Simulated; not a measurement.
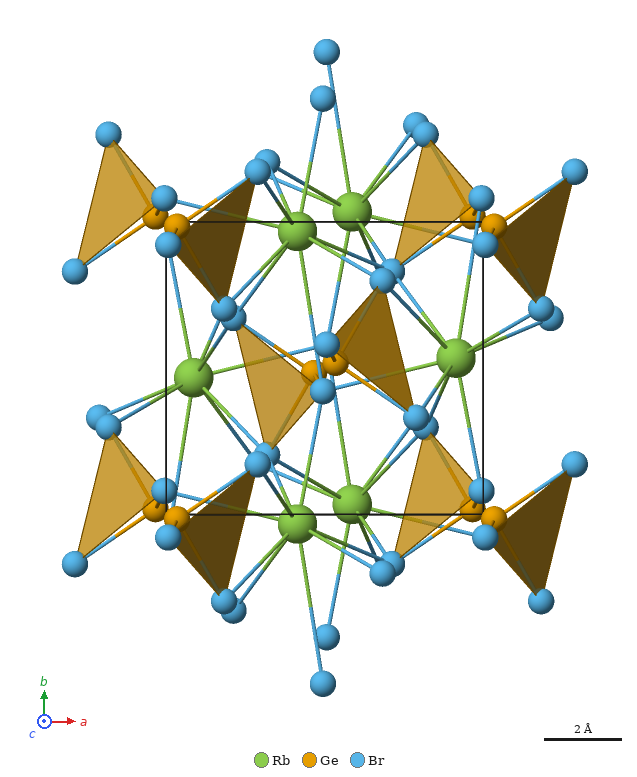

Structure drawing (polyhedral), viewed along the c axis. The frame is the conventional unit cell; atoms at its boundary are shown with their periodic copies. A few atoms beyond the faces are included.

Cell: a = 8.267 Å, b = 7.628 Å, c = 11.303 Å, α = 90.00°, β = 90.00°, γ = 90.00°.

Bonds shown: Br–Ge up to 3.12 Å, Br–Rb up to 4.42 Å (cut-off distances).

The composition is RbGeBr$_{3}$.

Describe the environment of the Rb atoms.

Answer. Each Rb has nine Br at about 3.5 to 4.2 Å.

Describe the environment of the Br atoms.

Answer. Three Rb and one Ge (about 3.5 to 4.2 Å to Rb, 2.5 Å to Ge).

What is the topology of the bonding, in broad terms?

Answer. With all bonds counted the structure is a three-dimensional framework. Leaving out the bonds to Rb, what remains is separate GeBr3 groups.

Origin of the cell: a structure listed in the Materials Project. Earlier steps of the study may have refined or changed the cell and positions. It was set up as input for a calculation with the program.

Timing: the run behind this (20 atoms in its input) was stopped at its time limit after 6.2 min of wall time on one thread of Arm Neoverse V2. The command was `dft run input.yaml --threads 1 --pin off --max-ram 2560MiB --backend cpu --events-out ev --progress --plain --runs-dir out`. The host was shared, and the program was a development build.
